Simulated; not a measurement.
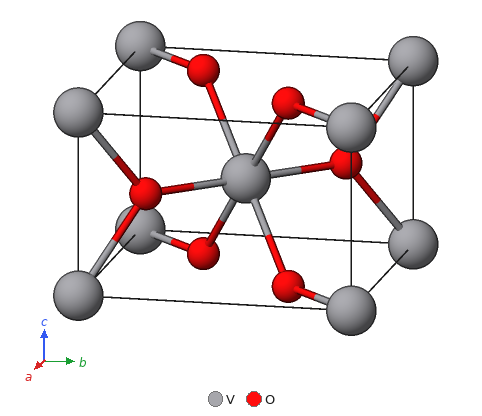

Ball-and-stick representation of a periodic structure, projected slightly off an axis. The outline marks the conventional unit cell.

Edges and angles: a = 4.483 Å, b = 4.483 Å, c = 3.025 Å, α = 90.00°, β = 90.00°, γ = 90.00°.

Bonding distances used: O–V up to 2.39 Å (cut-off distances).

Question: Count the atoms and give the formula.

Answer: VO$_{2}$. The cell holds 2 V, 4 O, counting shared atoms by their share.

Question: Identify the space group.

Answer: P4_2/mnm (No. 136), with V on 2a and O on 4f.

Question: Identify the structure type.

Answer: Rutile.

Question: What are the neighbours of O?

Answer: Three V at about 1.9 to 2.0 Å.

Question: How do the bonded atoms link up through the crystal?

Answer: The bonds build a three-dimensional framework.

The structure was taken from a measured structure from the Crystallography Open Database. Earlier steps of the study, as a rule a relaxation of our own, may have changed the cell and positions, so they can lie some per cent off the listed ones. A calculation with the program used it as input.

At this level of theory the run's own cell isn't at rest (stretched, at -5 GPa and force components up to 0.9 eV/Å), so its distances can differ from those at equilibrium, the more so the softer the solid.

Cost: the PBE+U single point behind this (6 atoms in its input) took 2.3 s (wall time) on 4 threads of Arm Neoverse V2, with a peak memory of 0.43 GiB. Command: `dft run input.yaml --threads 4 --pin off --max-ram 7168MiB --backend cpu --events-out ev --progress --plain --runs-dir out`. The host was shared with other jobs. The program was a development build.
